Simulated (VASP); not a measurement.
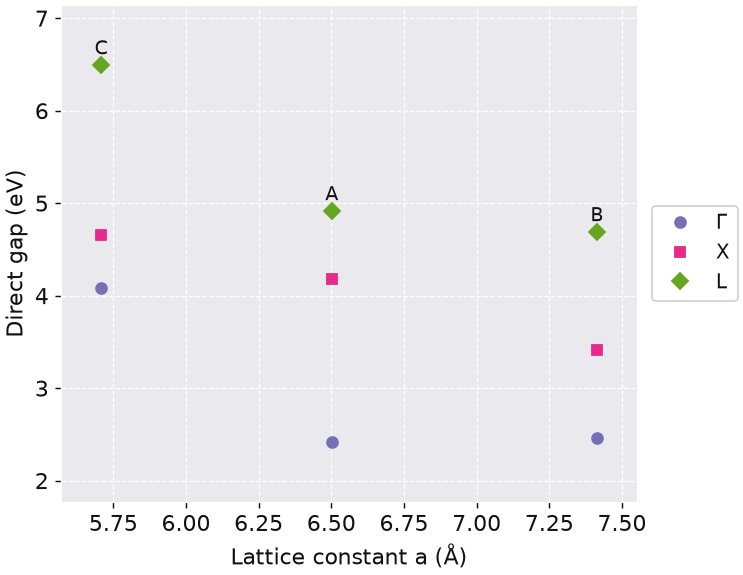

Direct gap at each named k point, for three antifluorite-type crystals against the lattice constant, each in its database cell. All by VASP with PBEsol, without spin-orbit coupling, no moments; potentials: VASP PAW PBE potentials, release 64 (Li_sv, S); VASP PAW PBE potentials, release 64 (Na_pv, S); VASP PAW PBE potentials, release 64 (K_sv, S).

Which letter is which compound? They are K2S, Li2S and Na2S.

A is Na2S; B is K2S; C is Li2S.

How does the value at Γ change from Li to K?

Li2S 4.08, Na2S 2.42 and K2S 2.47 eV: it falls by 1.62 eV overall, and Na2S and K2S lie too close to rank.

```
compound  a (Å)  k mesh  Γ (eV)  X (eV)  L (eV)  smallest gap found (eV)
    Li2S  5.708   8×8×8    4.08    4.66    6.50                     3.22
    Na2S  6.502   8×8×8    2.42    4.18    4.92                     2.42
     K2S  7.414   6×6×6    2.47    3.42    4.69                     2.27
```

The PAW data sets were made with another functional. LDA, GGA and most meta-GGA functionals understate gaps. Li2S and Na2S: the cell was derived from a database entry in an earlier step, so it needn't be the measured one. K2S: the cell is a database's computed one. The cells aren't all at rest for this functional, so they lie at different pressures. In Li2S and K2S the smallest gap is indirect or lies off these points.

Cost: 3 timed runs behind this (PBEsol single point; inputs of 3 atoms) took 22 to 45 s of wall time each, on one MPI rank of various AMD EPYC and Intel Xeon processors. Launch command: `mpirun -np 1 vasp_std > vasp.out`. The hosts were shared, so the times are rough.
